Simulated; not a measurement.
**Run report: Pt, single-point calculation**

- system: Pt (1 atom in the cell)
- method: DFT r2SCAN, scalar-relativistic, plane waves, PAW, no spin polarisation

The structure derives from an entry of the Crystallography Open Database.

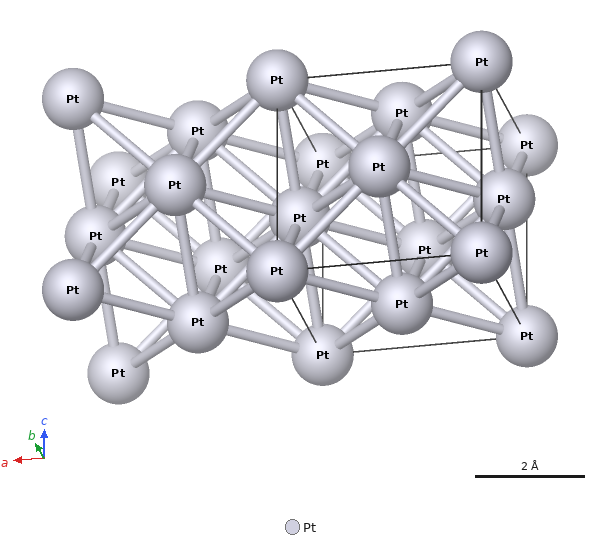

Figure 1. The structure as given in the input (ball-and-stick view of the cell 4 times as large as that of the calculation, set on its symmetry axes, repeated 2 × 1 × 1, seen at an oblique angle).

**Key numbers**

| quantity | value |
| --- | --- |
| outcome | converged |
| space group (tolerance 0.01 Å) | Fm-3m (225) |
| electrons treated | 18 |
| free energy | −12536.7349 eV |
| Fermi energy | 24.662 eV |
| gap on the k-point mesh | none (metallic) |
| pressure | 19.86 GPa |
| largest force (length of the vector) | under 0.001 eV/Å |
| hardware | 1 thread of Intel Xeon @ 2.50GHz (Skylake/Cascade Lake), 128 GiB of memory available, shared host |
| wall time | 6.5 s |
| peak memory | 0.48 GiB |

**Notes**

Spin–orbit coupling is left out, which matters for Pt. The cell is under a pressure of 19.9 GPa at this level, so it is not at its volume of zero pressure.

**Input file**
```yaml
crystal:
  lattice:
    - [0.0, 1.9298773821, 1.9298773821]
    - [1.9298773821, 0.0, 1.9298773821]
    - [1.9298773821, 1.9298773821, 0.0]
  atoms:
    - { symbol: Pt, position: [0.0, 0.0, 0.0] }
basis:
  ecutwfc: 500
kpoints:
  mp_grid: { grid: [18, 18, 18] }
hamiltonian:
  xc: r2scan
scf:
  occupations: { method: gaussian, width: 0.1 }
output:
  forces: true
  stress: true
  eigenvalues: true
  write_density: true
  write_potential: true
  elf: true
  volumetric_format: npy
```

Launch command:
```bash
dft run input.yaml --threads 1 --pin off --max-ram 2560MiB --backend cpu --events-out ev --progress --plain --runs-dir out
```

**What the program printed**
```
Engine: dft, x86_64-unknown-linux-gnu
Pseudopotentials: kind: paw
Pseudopotential: Pt, paw, valence charge 18, recommended cutoff 500 eV (meta_gga), Pt.paw
Functional definition: r2SCAN
  parameter k0 = 0.174
  parameter k1 = 0.065
  parameter a1 = 4.9479
  exchange = r2scan_x(k0 = k0, k1 = k1, a1 = a1)
  correlation = r2scan_c
Crystal: 1 atoms, lattice volume = 14.375 Å³
Basis set: ecut = 500 eV, 339 PW (Γ), exchange–correlation on 80×80×80 points (64 copies of the dense FFT grid, shifted against one another)
Bands: 13, of which v1, the nominal top of the filled ones, is band 9 counted from 1 (8 counted from 0)
Symmetry: 48 space group operations
Space group: Fm-3m (ITA 225), of the structure as read, at distance tolerance 2.4e-5 Å
k-points: 195 of 5832
Non-local potential: Pt, projectors of the file, l = 0: 3, l = 1: 2, l = 2: 2, l = 3: 1
PAW form: soft (Blöchl's): semilocal exchange-correlation on the pseudo side does not see the compensation charge
PAW frozen core: Pt, regenerated for the run's functional (the file was generated under x = pbe(κ = 0.804, μ = 0.2195149727645171), c = pbe(β = 0.06672455060314922))
PAW one-centre angular grid: Pt, 590 points (default); XC on 160 Gauss nodes
Initial density: superposition of atomic densities (neutral atoms: chi_scale 0, normalization atom), corrected by the library's trained network
Initial wavefunctions: pseudopotential atomic-orbital guess
Functional: x = r2scan, c = r2scan; τ floored in thin density (d = 2e-4 eV/Å³)
SCF iter   1: F=—  HF=-12536.728872 eV  |F-HF|=—  |Δ(HF+E_count)|=         —  Δρ=1.34e-2  dr2=1.90e-2  dr2_τ=1.40e-2  ethr=1.77e-3  ⟨swp⟩=5.0  Hψ=13997  notcnv=0
preconditioner: auto → none  [metal: Δε(μ)=0.010 eV  Ē_g=15.468 eV  σ=0.100 eV  W_gap=0.06  n_scr=8 (ndim 8)  ℏωp=31.0 eV  f_vac=0.000  D(μ)=1.88/eV (n_scr^D=26)  sad-step TF]
SCF iter   2: F=—  HF=-12536.734608 eV  |F-HF|=—  |Δ(HF+E_count)|=   5.74e-3  Δρ=6.61e-3  dr2=4.14e-3  dr2_τ=5.80e-4  ethr=1.06e-4  ⟨swp⟩=2.2  Hψ=4783  notcnv=0  defer=3
SCF iter   3: F=—  HF=-12536.734821 eV  |F-HF|=—  |Δ(HF+E_count)|=   2.12e-4  Δρ=9.45e-4  dr2=6.99e-5  dr2_τ=6.90e-6  ethr=2.30e-5  ⟨swp⟩=2.0  Hψ=3361  notcnv=0  defer=3
SCF iter   4: F=—  HF=-12536.734863 eV  |F-HF|=—  |Δ(HF+E_count)|=   4.26e-5  Δρ=1.50e-4  dr2=2.33e-6  dr2_τ=3.02e-7  ethr=3.88e-7  ⟨swp⟩=2.0  Hψ=3454  notcnv=0  defer=3
iter 5 did not close the SCF: its close was put off for the readings that it lacked (scf_convergence_deferred on its scf_iter line)
SCF iter   5: F=-12536.734864 eV  HF=-12536.734863 eV  |F-HF|=7.46e-8  |Δ(HF+E_count)|=   9.86e-8  Δρ=2.75e-5  dr2=3.98e-8  dr2_τ=7.87e-9  ethr=1.29e-8  ⟨swp⟩=2.5  Hψ=4211  notcnv=0  defer=3
SCF iter   6: F=-12536.734864 eV  HF=-12536.734864 eV  |F-HF|=1.07e-8  |Δ(HF+E_count)|=   7.80e-8  Δρ=1.41e-5  dr2=1.27e-8  dr2_τ=1.22e-9  ethr=2.21e-10  ⟨swp⟩=5.4  Hψ=13856  notcnv=0
SCF 1 converged in 6 iterations: F = -12536.734864 eV  dr2 = 1.27e-8
  greatest PAW one-centre occupation: 1.000 electrons in one spin orbital (limit 2), on the Pt atom at site 0 (counted from 0), in its partial waves of l = 0
```

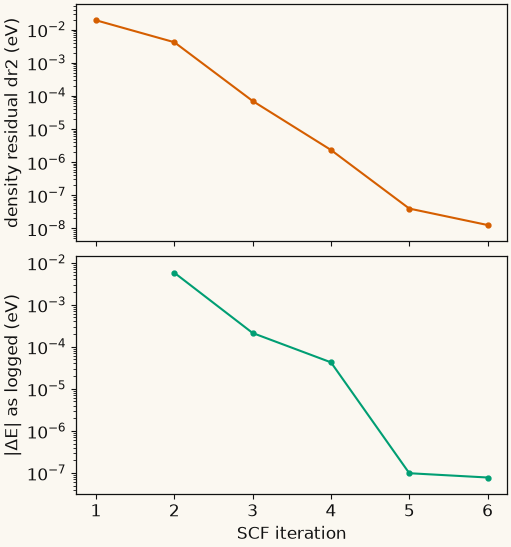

Figure 2. Convergence of the self-consistent field: density residual dr2 and size of the energy change against the SCF iteration. The residual falls at every step.

```
SCF converged after 6 iterations
Free energy (F): -12536.734864 eV
Harris-Foulkes:  -12536.734864 eV  (|F-HF|=1.07e-8)
Internal energy: -12536.725473 eV  (E = F + TS)
E sigma→0 (E₀):  -12536.730168 eV
Entropy (-TS):   -0.009390 eV (-9.390 meV/atom)
Fermi energy:    24.662442 eV
--- Per-component energies (eV) ---
  E_band       = -124.145789
  E_kinetic    = 640.451131
  E_local      = -1402.225519  (includes V_loc(G=0)·N_el)
  E_nonlocal   = 202.028398
  E_hartree    = 525.547649
  E_xc         = -251.216183
  E_vxc        = -339.132293  (∫ρ·V_xc dr)
  E_paw        = -9480.099700  (= ΣΔE_a)
  E_vpaw       = -297.995573  (= ΣTr[D̂ρ^β])
  E_aug_tail   = 0.000161  (compensation charges beyond the density's cutoff)
  E_vtau       = 21.629410  (kinetic-family band-sum trace: ∫τ·v_τ [+ j·A + Jᵃ·Aᵃ] dr)
  E_ewald      = -2770.979914
  E_core_change = -0.231494  (= ΣΔE_core)
  E_smearing   = -0.009390  (= −TS)
  E_closure    = -0.000000  (closes the sum)
  Σ components = -12536.734864   (vs F -12536.734864, Δ=0.00e0)
--- Forces (eV/Å), atoms counted from 1 ---
  atom   1  Pt    -0.00000000     0.00000000     0.00000000
  max |Σ_I F_I| component: 1.31e-31 eV/Å
--- Stress (GPa, compression-positive) ---
       19.857637       0.000000       0.000000
       -0.000000      19.857637      -0.000000
        0.000000      -0.000000      19.857637
  P = ⅓ Tr σ = 19.8576 GPa (198.576 kbar)
--- Band table (eV; the first three rows and the last of 195) ---
  k-point 0: bands = ["-76.0944", "-29.4320", "-29.4320", "-29.4320", "13.6184", "20.4172", "20.4172", "20.4172", "22.7657", "22.7657", "39.8526", "45.2935", "45.2935"]
  k-point 1: bands = ["-76.0929", "-29.4509", "-29.4346", "-29.4346", "13.7553", "20.3540", "20.4729", "20.4729", "22.7337", "22.7337", "40.0690", "44.6316", "45.5047"]
  k-point 2: bands = ["-76.0888", "-29.5053", "-29.4423", "-29.4423", "14.1523", "20.1930", "20.6181", "20.6181", "22.6660", "22.6660", "40.6618", "43.2192", "46.1203"]
  k-point 194: bands = ["-76.0305", "-29.8668", "-29.8063", "-29.6654", "18.2720", "19.0997", "20.1030", "22.4502", "25.2394", "32.6161", "32.8822", "34.3422", "37.7906"]
```

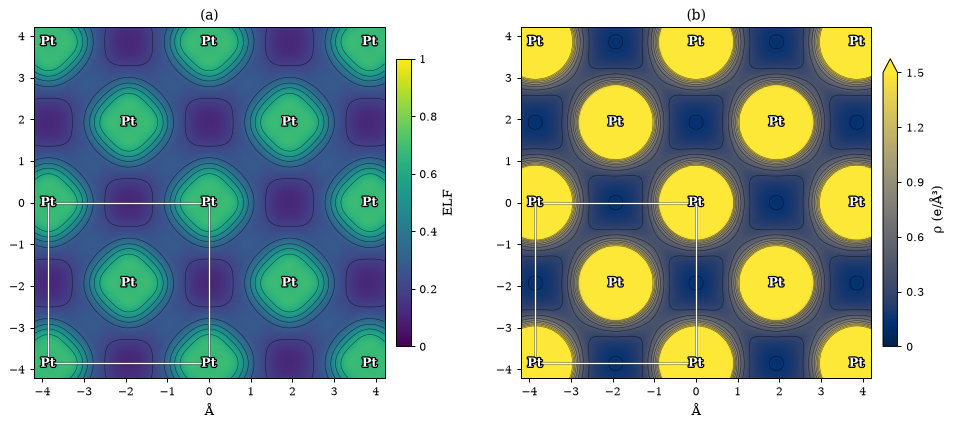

Figure 3. (a) ELF; (b) valence pseudo-density on the (100) plane of the conventional cell. The section cuts through Pt sites. Pt–Pt (2.73 Å): ρ at the midpoint is about 0.4 e/Å³; the ELF is about 0.30 at the midpoint (no shared electron pair). Away from the nuclei the density in this plane falls to 0.14 e/Å³ at its lowest. The strong features right at Pt lie inside the PAW spheres (semicore, d or f shells) and say nothing about bonding. The fields are those of the smooth PAW valence density.

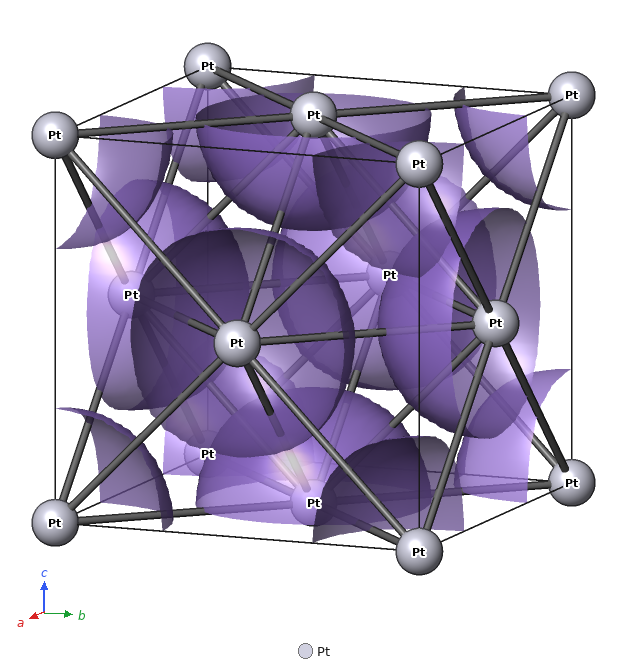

Figure 4. Isosurface of the valence charge density (pseudo) at 0.5 e/Å³ (purple), seen slightly off an axis. Sticks mark near contacts. The outline is the cell set on symmetry axes. At this value the density breaks into separate islands; it holds about 85 % of the electrons treated as valence (semicore included). It is pinched off along the Pt–Pt (2.73 Å) contacts. On the grid the lowest density along these lines, outside the cores, is 0.4 e/Å³ (Pt–Pt, 2.73 Å).
